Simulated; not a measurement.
Geometry relaxation of Ge₅H₃ (part 1 of 3)

System: Ge₅H₃ (slab, 8 atoms in the cell).
Method: DFT PBE+D3(BJ), scalar-relativistic, plane waves, PAW, no spin polarisation.

The structure derives from an entry of the Crystallography Open Database. The input holds or restrains some coordinates.

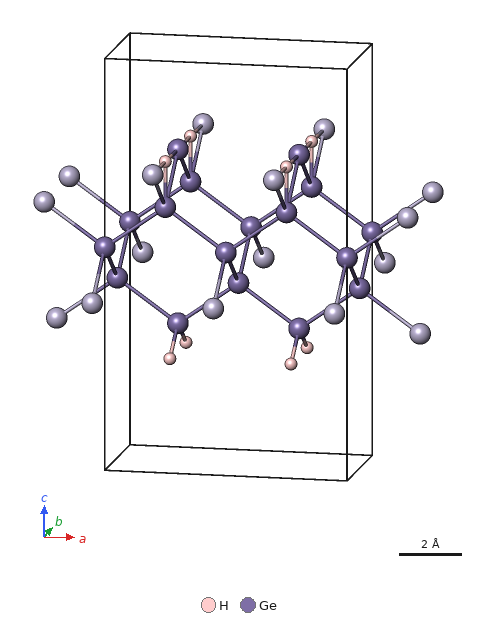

Fig. 1: The starting structure (ball-and-stick view of the 2 × 1 repeat of the cell, with the vacuum cut short, seen slightly off an axis; neighbours outside the cell are drawn fainter). An atom can appear more than once, as a periodic image.

## Input file
```yaml
crystal:
  lattice:
    - [4.0300782715, 0.0, 0.0]
    - [0.0, 4.0300782715, 0.0]
    - [0.0, 0.0, 25.6116833489]
  atoms:
    - { symbol: H, position: [0.5, 0.8201104081, 0.3318797865] }
    - { symbol: H, position: [0.5, 0.1798895919, 0.3318797865] }
    - { symbol: Ge, position: [0.5, 0.5, 0.3674999364] }
    - { symbol: Ge, position: [0.0, 0.5, 0.4231326653] }
    - { symbol: Ge, position: [0.0, 0.0, 0.4794226653] }
    - { symbol: Ge, position: [0.5, 0.0, 0.534973502] }
    - { symbol: Ge, position: [0.5, 0.5, 0.5934804206] }
    - { symbol: H, position: [0.5, 0.0, 0.5942613142] }
basis:
  ecutwfc: 420
kpoints:
  mp_grid: { grid: [7, 7, 1] }
hamiltonian:
  xc: pbe
  dispersion: d3bj
scf:
  occupations: { method: gaussian, width: 0.1 }
output:
  forces: true
  eigenvalues: true
  write_density: true
  write_potential: true
  elf: true
  volumetric_format: npy
relax:
  adjacent_minimum: "off"
  f_tol: 0.03
  max_steps: 70
  constraints: [{ sites: [0, 1, 2, 3] }]
efield:
  axis: 3
  dipole_correction: true
```

Run as:
```bash
dft run input.yaml --threads 1 --pin off --max-ram 2560MiB --backend cpu --events-out ev --progress --plain --runs-dir out
```

## What the program printed
```
Engine: dft, x86_64-unknown-linux-gnu
Pseudopotentials: kind: paw
Pseudopotential: H, paw, valence charge 1, recommended cutoff 420 eV (normal), H.paw
Pseudopotential: Ge, paw, valence charge 14, recommended cutoff 420 eV (normal), Ge.paw
Functional definition: PBE
  parameter kappa = 0.804
  parameter beta = 0.06672455060314922
  exchange = pbe_x(kappa = kappa, mu = beta*pi^2/3)
  correlation = pbe_c(beta = beta)
Crystal: 8 atoms, lattice volume = 415.973 Å³
Basis set: ecut = 420 eV, 8133 PW (Γ), exchange–correlation on 54×54×360 points (8 copies of the dense FFT grid, shifted against one another)
Bands: 45, of which v1, the nominal top of the filled ones, is band 37 counted from 1 (36 counted from 0)
Symmetry: 4 space group operations
Space group: Pmm2 (ITA 25), of the structure as read, at distance tolerance 7.5e-5 Å
k-points: 16 of 49
Non-local potential: H, projectors of the file, l = 0: 2, l = 1: 1
Non-local potential: Ge, projectors of the file, l = 0: 2, l = 1: 2, l = 2: 3, l = 3: 1
PAW form: soft (Blöchl's): semilocal exchange-correlation on the pseudo side does not see the compensation charge
PAW one-centre angular grid: H, 110 points (default); XC on 64 Gauss nodes
PAW one-centre angular grid: Ge, 590 points (default); XC on 64 Gauss nodes
Initial density: superposition of atomic densities (neutral atoms: chi_scale 0, normalization atom), corrected by the library's trained network
Initial wavefunctions: pseudopotential atomic-orbital guess
Functional: x = pbe(κ = 0.804, μ = 0.2195149727645171), c = pbe(β = 0.06672455060314922)
SCF iter   1: F=—  HF=-21520.347779 eV  |F-HF|=—  |Δ(HF+E_count)|=         —  Δρ=2.03e-3  dr2=8.97e-2  ethr=1.77e-3  p=-0.065 e·Å  D=-2.82e-2 V/Å  ΔV_dip=0.72 eV  dr2_dipole=1.28e-2  V_vac-E_F(+/−)=4.84/4.12 eV  ⟨swp⟩=7.3  Hψ=2931  notcnv=0
efield: sawtooth ramp at fractional position 0.9131 (placed from the atoms, in the widest stretch of the axis that holds none; the zero of the levels goes with the place), width 0.1000; the density the first Hamiltonian is built on has a dipole p = -0.065 e·Å; the dipole correction subtracts the counter field D = -2.82e-2 V/Å, which shifts the + side's vacuum level by +0.72 eV against the − side's; the planar-averaged density in the ramp window peaks in size at 9.6e-6 e/Å³
preconditioner: auto → LDOS  [insulator: Δε(μ)=0.257 eV  Ē_g=21.763 eV  σ=0.100 eV  W_gap=0.71  n_scr=60 (ndim 8)  ℏωp=15.6 eV  f_vac=0.640  D(μ)=1.21/eV (n_scr^D=4)  ε∞_Penn≈1.5  β→1.0]
SCF iter   2: F=—  HF=-21520.352143 eV  |F-HF|=—  |Δ(HF+E_count)|=   4.36e-3  Δρ=1.73e-3  dr2=8.35e-2  ethr=1.23e-4  p=-0.067 e·Å  D=-2.89e-2 V/Å  ΔV_dip=0.74 eV  dr2_dipole=1.45e-2  V_vac-E_F(+/−)=4.97/4.22 eV  ⟨swp⟩=3.1  Hψ=1511  notcnv=0  defer=42
SCF iter   3: F=—  HF=-21520.339009 eV  |F-HF|=—  |Δ(HF+E_count)|=   1.31e-2  Δρ=2.95e-4  dr2=1.59e-3  ethr=1.14e-4  p=-0.077 e·Å  D=-3.35e-2 V/Å  ΔV_dip=0.86 eV  dr2_dipole=2.81e-4  V_vac-E_F(+/−)=4.96/4.11 eV  ⟨swp⟩=2.1  Hψ=894  notcnv=0  defer=42
SCF iter   4: F=—  HF=-21520.339095 eV  |F-HF|=—  |Δ(HF+E_count)|=   8.63e-5  Δρ=1.38e-4  dr2=2.52e-4  ethr=2.17e-6  p=-0.076 e·Å  D=-3.32e-2 V/Å  ΔV_dip=0.85 eV  dr2_dipole=5.55e-8  V_vac-E_F(+/−)=4.98/4.13 eV  ⟨swp⟩=2.0  Hψ=1314  notcnv=0  defer=40
SCF iter   5: F=—  HF=-21520.339032 eV  |F-HF|=—  |Δ(HF+E_count)|=   6.31e-5  Δρ=4.52e-5  dr2=2.84e-5  ethr=3.46e-7  p=-0.078 e·Å  D=-3.38e-2 V/Å  ΔV_dip=0.87 eV  dr2_dipole=5.84e-6  V_vac-E_F(+/−)=4.98/4.11 eV  ⟨swp⟩=2.0  Hψ=1264  notcnv=0  defer=40
SCF iter   6: F=-21520.339034 eV  HF=-21520.339039 eV  |F-HF|=4.84e-6  |Δ(HF+E_count)|=   6.81e-6  Δρ=2.42e-5  dr2=8.54e-6  ethr=3.08e-8  p=-0.077 e·Å  D=-3.35e-2 V/Å  ΔV_dip=0.86 eV  dr2_dipole=2.22e-8  V_vac-E_F(+/−)=4.98/4.12 eV  ⟨swp⟩=18.8  Hψ=7004  notcnv=0
SCF 1 converged in 6 iterations: F = -21520.339034 eV  dr2 = 8.54e-6
  greatest PAW one-centre occupation: 0.998 electrons in one spin orbital (limit 2), on the Ge atom at site 6 (counted from 0), in its partial waves of l = 2
relax step   1: F+E_penalty+E_count = -21520.33903390 eV  Δ(F+E_penalty+E_count) = +0.000e0 eV  max|allowed force component| = 2.938e0 eV/Å  Δτ_max = 0.0000 Å  (6 SCF iters, dr2 threshold 2.25e-5 eV, accepted)
Initial density: handed on by an earlier stage of this run
Initial wavefunctions: those handed on with the density
iter 1 solved again at ethr=7.36e-5 eV; its pass at ethr=3.10e-3 eV (dr2=5.37e-2 eV) is discarded
SCF iter   1: F=—  HF=-21520.584026 eV  |F-HF|=—  |Δ(HF+E_count)|=         —  Δρ=3.25e-3  dr2=5.44e-2  ethr=7.36e-5  p=-0.077 e·Å  D=-3.35e-2 V/Å  ΔV_dip=0.86 eV  dr2_dipole=6.65e-3  V_vac-E_F(+/−)=4.86/4.00 eV  ⟨swp⟩=1.3  Hψ=2486  notcnv=0  defer=25
efield: sawtooth ramp at fractional position 0.9131 (handed on by an earlier solve), width 0.1000; the density the first Hamiltonian is built on has a dipole p = -0.077 e·Å; the dipole correction subtracts the counter field D = -3.35e-2 V/Å, which shifts the + side's vacuum level by +0.86 eV against the − side's; the planar-averaged density in the ramp window peaks in size at 1.1e-5 e/Å³
preconditioner: auto → LDOS  [insulator: Δε(μ)=0.142 eV  Ē_g=21.667 eV  σ=0.100 eV  W_gap=0.64  n_scr=60 (ndim 8)  ℏωp=15.6 eV  f_vac=0.633  D(μ)=1.57/eV (n_scr^D=6)  ε∞_Penn≈1.5  β→1.0]
SCF iter   2: F=—  HF=-21520.578652 eV  |F-HF|=—  |Δ(HF+E_count)|=   5.37e-3  Δρ=1.41e-3  dr2=1.76e-2  ethr=7.36e-5  p=-0.055 e·Å  D=-2.41e-2 V/Å  ΔV_dip=0.62 eV  dr2_dipole=2.78e-3  V_vac-E_F(+/−)=4.71/4.09 eV  ⟨swp⟩=2.1  Hψ=1115  notcnv=0  defer=25
SCF iter   3: F=—  HF=-21520.575212 eV  |F-HF|=—  |Δ(HF+E_count)|=   3.44e-3  Δρ=3.25e-4  dr2=1.08e-3  ethr=2.41e-5  p=-0.064 e·Å  D=-2.78e-2 V/Å  ΔV_dip=0.71 eV  dr2_dipole=1.02e-4  V_vac-E_F(+/−)=4.76/4.05 eV  ⟨swp⟩=2.0  Hψ=1042  notcnv=0  defer=33
SCF iter   4: F=—  HF=-21520.575139 eV  |F-HF|=—  |Δ(HF+E_count)|=   7.28e-5  Δρ=1.46e-4  dr2=1.46e-4  ethr=1.48e-6  p=-0.064 e·Å  D=-2.76e-2 V/Å  ΔV_dip=0.71 eV  dr2_dipole=2.65e-5  V_vac-E_F(+/−)=4.75/4.04 eV  ⟨swp⟩=2.0  Hψ=1327  notcnv=0  defer=38
SCF iter   5: F=-21520.575102 eV  HF=-21520.575117 eV  |F-HF|=1.49e-5  |Δ(HF+E_count)|=   2.17e-5  Δρ=5.72e-5  dr2=3.31e-5  ethr=1.37e-7  p=-0.062 e·Å  D=-2.71e-2 V/Å  ΔV_dip=0.69 eV  dr2_dipole=2.96e-7  V_vac-E_F(+/−)=4.75/4.05 eV  ⟨swp⟩=16.7  Hψ=6476  notcnv=0
SCF 2 converged in 5 iterations: F = -21520.575102 eV  dr2 = 3.31e-5
relax step   2: F+E_penalty+E_count = -21520.57510214 eV  Δ(F+E_penalty+E_count) = -2.361e-1 eV  max|allowed force component| = 7.059e-1 eV/Å  Δτ_max = 0.1919 Å  (5 SCF iters, dr2 threshold 1.00e-4 eV, accepted)
SCF iter   1: F=—  HF=-21520.601590 eV  |F-HF|=—  |Δ(HF+E_count)|=         —  Δρ=1.14e-3  dr2=5.09e-3  ethr=4.55e-5  p=-0.062 e·Å  D=-2.71e-2 V/Å  ΔV_dip=0.69 eV  dr2_dipole=1.55e-4  V_vac-E_F(+/−)=4.76/4.07 eV  ⟨swp⟩=2.8  Hψ=1584  notcnv=0  defer=45
efield: sawtooth ramp at fractional position 0.9131 (handed on by an earlier solve), width 0.1000; the density the first Hamiltonian is built on has a dipole p = -0.062 e·Å; the dipole correction subtracts the counter field D = -2.71e-2 V/Å, which shifts the + side's vacuum level by +0.69 eV against the − side's; the planar-averaged density in the ramp window peaks in size at 1.2e-5 e/Å³
preconditioner: auto → LDOS  [insulator: Δε(μ)=0.197 eV  Ē_g=21.682 eV  σ=0.100 eV  W_gap=0.73  n_scr=60 (ndim 8)  ℏωp=15.6 eV  f_vac=0.633  D(μ)=1.32/eV (n_scr^D=6)  ε∞_Penn≈1.5  β→1.0]
SCF iter   2: F=—  HF=-21520.601372 eV  |F-HF|=—  |Δ(HF+E_count)|=   2.19e-4  Δρ=4.73e-4  dr2=3.16e-3  ethr=6.97e-6  p=-0.068 e·Å  D=-2.94e-2 V/Å  ΔV_dip=0.75 eV  dr2_dipole=5.33e-5  V_vac-E_F(+/−)=4.81/4.05 eV  ⟨swp⟩=2.1  Hψ=1326  notcnv=0  defer=45
SCF iter   3: F=—  HF=-21520.600691 eV  |F-HF|=—  |Δ(HF+E_count)|=   6.81e-4  Δρ=1.61e-4  dr2=4.42e-4  ethr=4.33e-6  p=-0.065 e·Å  D=-2.83e-2 V/Å  ΔV_dip=0.73 eV  dr2_dipole=6.35e-6  V_vac-E_F(+/−)=4.77/4.05 eV  ⟨swp⟩=2.0  Hψ=1173  notcnv=0  defer=45
SCF iter   4: F=-21520.600585 eV  HF=-21520.600593 eV  |F-HF|=7.53e-6  |Δ(HF+E_count)|=   9.79e-5  Δρ=4.05e-5  dr2=1.56e-5  ethr=4.27e-8  p=-0.065 e·Å  D=-2.81e-2 V/Å  ΔV_dip=0.72 eV  dr2_dipole=2.84e-7  V_vac-E_F(+/−)=4.78/4.06 eV  ⟨swp⟩=16.8  Hψ=7104  notcnv=0
SCF 3 converged in 4 iterations: F = -21520.600585 eV  dr2 = 1.56e-5
relax step   3: F+E_penalty+E_count = -21520.60058511 eV  Δ(F+E_penalty+E_count) = -2.548e-2 eV  max|allowed force component| = 2.088e-1 eV/Å  Δτ_max = 0.0461 Å  (4 SCF iters, dr2 threshold 3.11e-5 eV, accepted)
SCF iter   1: F=—  HF=-21520.604902 eV  |F-HF|=—  |Δ(HF+E_count)|=         —  Δρ=8.22e-4  dr2=2.97e-3  ethr=4.75e-5  p=-0.065 e·Å  D=-2.81e-2 V/Å  ΔV_dip=0.72 eV  dr2_dipole=1.79e-4  V_vac-E_F(+/−)=4.79/4.07 eV  ⟨swp⟩=2.1  Hψ=1250  notcnv=0  defer=46
efield: sawtooth ramp at fractional position 0.9131 (handed on by an earlier solve), width 0.1000; the density the first Hamiltonian is built on has a dipole p = -0.065 e·Å; the dipole correction subtracts the counter field D = -2.81e-2 V/Å, which shifts the + side's vacuum level by +0.72 eV against the − side's; the planar-averaged density in the ramp window peaks in size at 1.2e-5 e/Å³
preconditioner: auto → LDOS  [insulator: Δε(μ)=0.218 eV  Ē_g=21.680 eV  σ=0.100 eV  W_gap=0.75  n_scr=60 (ndim 8)  ℏωp=15.6 eV  f_vac=0.633  D(μ)=1.26/eV (n_scr^D=6)  ε∞_Penn≈1.5  β→1.0]
SCF iter   2: F=—  HF=-21520.604717 eV  |F-HF|=—  |Δ(HF+E_count)|=   1.84e-4  Δρ=3.43e-4  dr2=1.80e-3  ethr=4.07e-6  p=-0.069 e·Å  D=-3.01e-2 V/Å  ΔV_dip=0.77 eV  dr2_dipole=6.84e-5  V_vac-E_F(+/−)=4.82/4.05 eV  ⟨swp⟩=2.1  Hψ=1036  notcnv=0  defer=47
SCF iter   3: F=—  HF=-21520.604450 eV  |F-HF|=—  |Δ(HF+E_count)|=   2.67e-4  Δρ=1.14e-4  dr2=2.64e-4  ethr=2.47e-6  p=-0.067 e·Å  D=-2.91e-2 V/Å  ΔV_dip=0.74 eV  dr2_dipole=2.02e-7  V_vac-E_F(+/−)=4.80/4.05 eV  ⟨swp⟩=2.0  Hψ=851  notcnv=0  defer=47
SCF iter   4: F=—  HF=-21520.604398 eV  |F-HF|=—  |Δ(HF+E_count)|=   5.25e-5  Δρ=2.66e-5  dr2=8.23e-6  ethr=3.61e-7  p=-0.066 e·Å  D=-2.89e-2 V/Å  ΔV_dip=0.74 eV  dr2_dipole=1.78e-6  V_vac-E_F(+/−)=4.80/4.06 eV  ⟨swp⟩=2.1  Hψ=944  notcnv=0  defer=47
SCF iter   5: F=-21520.604397 eV  HF=-21520.604397 eV  |F-HF|=5.52e-8  |Δ(HF+E_count)|=   7.74e-7  Δρ=8.83e-6  dr2=6.44e-7  ethr=3.73e-9  p=-0.067 e·Å  D=-2.91e-2 V/Å  ΔV_dip=0.74 eV  dr2_dipole=1.20e-8  V_vac-E_F(+/−)=4.80/4.06 eV  ⟨swp⟩=16.9  Hψ=6059  notcnv=0
SCF 4 converged in 5 iterations: F = -21520.604397 eV  dr2 = 6.44e-7
  Residual-converged pass: ⟨swp⟩=1.1  Hψ=785  notcnv=0  max |occ|·‖R‖ = 7.0e-9 eV (tolerance 1.0e-8 eV)  dr2=6.44e-7  dr2_onsite=3.95e-8  max |Δocc| = 4.4e-12
relax step   4: F+E_penalty+E_count = -21520.60439683 eV  Δ(F+E_penalty+E_count) = -3.812e-3 eV  max|allowed force component| = 3.242e-2 eV/Å  Δτ_max = 0.0402 Å  (5 SCF iters, dr2 threshold 2.72e-6 eV, accepted)
SCF iter   1: F=—  HF=-21520.604391 eV  |F-HF|=—  |Δ(HF+E_count)|=         —  Δρ=4.72e-4  dr2=6.57e-4  ethr=1.68e-5  p=-0.067 e·Å  D=-2.91e-2 V/Å  ΔV_dip=0.74 eV  dr2_dipole=3.94e-6  V_vac-E_F(+/−)=4.80/4.06 eV  ⟨swp⟩=2.0  Hψ=1251  notcnv=0  defer=45
efield: sawtooth ramp at fractional position 0.9131 (handed on by an earlier solve), width 0.1000; the density the first Hamiltonian is built on has a dipole p = -0.067 e·Å; the dipole correction subtracts the counter field D = -2.91e-2 V/Å, which shifts the + side's vacuum level by +0.74 eV against the − side's; the planar-averaged density in the ramp window peaks in size at 1.1e-5 e/Å³
preconditioner: auto → LDOS  [insulator: Δε(μ)=0.213 eV  Ē_g=21.671 eV  σ=0.100 eV  W_gap=0.74  n_scr=60 (ndim 8)  ℏωp=15.6 eV  f_vac=0.633  D(μ)=1.25/eV (n_scr^D=6)  ε∞_Penn≈1.5  β→1.0]
SCF iter   2: F=—  HF=-21520.604300 eV  |F-HF|=—  |Δ(HF+E_count)|=   9.11e-5  Δρ=1.43e-4  dr2=1.64e-4  ethr=9.00e-7  p=-0.066 e·Å  D=-2.89e-2 V/Å  ΔV_dip=0.74 eV  dr2_dipole=2.69e-6  V_vac-E_F(+/−)=4.80/4.06 eV  ⟨swp⟩=2.0  Hψ=1113  notcnv=0  defer=45
SCF iter   3: F=—  HF=-21520.604277 eV  |F-HF|=—  |Δ(HF+E_count)|=   2.33e-5  Δρ=5.15e-5  dr2=5.86e-5  ethr=2.24e-7  p=-0.067 e·Å  D=-2.89e-2 V/Å  ΔV_dip=0.74 eV  dr2_dipole=1.00e-6  V_vac-E_F(+/−)=4.79/4.05 eV  ⟨swp⟩=2.9  Hψ=1300  notcnv=0  defer=45
SCF iter   4: F=—  HF=-21520.604347 eV  |F-HF|=—  |Δ(HF+E_count)|=   7.04e-5  Δρ=1.23e-5  dr2=1.17e-6  ethr=8.03e-8  p=-0.066 e·Å  D=-2.88e-2 V/Å  ΔV_dip=0.74 eV  dr2_dipole=9.80e-8  V_vac-E_F(+/−)=4.79/4.06 eV  ⟨swp⟩=2.0  Hψ=780  notcnv=0  defer=45
SCF iter   5: F=—  HF=-21520.604347 eV  |F-HF|=—  |Δ(HF+E_count)|=   1.16e-7  Δρ=4.76e-6  dr2=1.90e-7  ethr=1.61e-9  p=-0.066 e·Å  D=-2.88e-2 V/Å  ΔV_dip=0.74 eV  dr2_dipole=3.27e-8  V_vac-E_F(+/−)=4.79/4.06 eV  ⟨swp⟩=2.0  Hψ=942  notcnv=0  defer=45
SCF iter   6: F=-21520.604347 eV  HF=-21520.604347 eV  |F-HF|=2.97e-8  |Δ(HF+E_count)|=   9.05e-8  Δρ=2.15e-6  dr2=4.18e-8  ethr=1.37e-10  p=-0.066 e·Å  D=-2.88e-2 V/Å  ΔV_dip=0.74 eV  dr2_dipole=3.86e-10  V_vac-E_F(+/−)=4.79/4.06 eV  ⟨swp⟩=15.1  Hψ=5275  notcnv=0
SCF 5 converged in 6 iterations: F = -21520.604347 eV  dr2 = 4.18e-8
```

The PBE+D3(BJ) relaxation behind this (8 atoms in its input) needed 6.4 min of wall time on one thread of Intel Xeon at 2.5 GHz (Skylake/Cascade Lake), with a peak memory of 0.64 GiB. The host was shared, and the program was a development build.
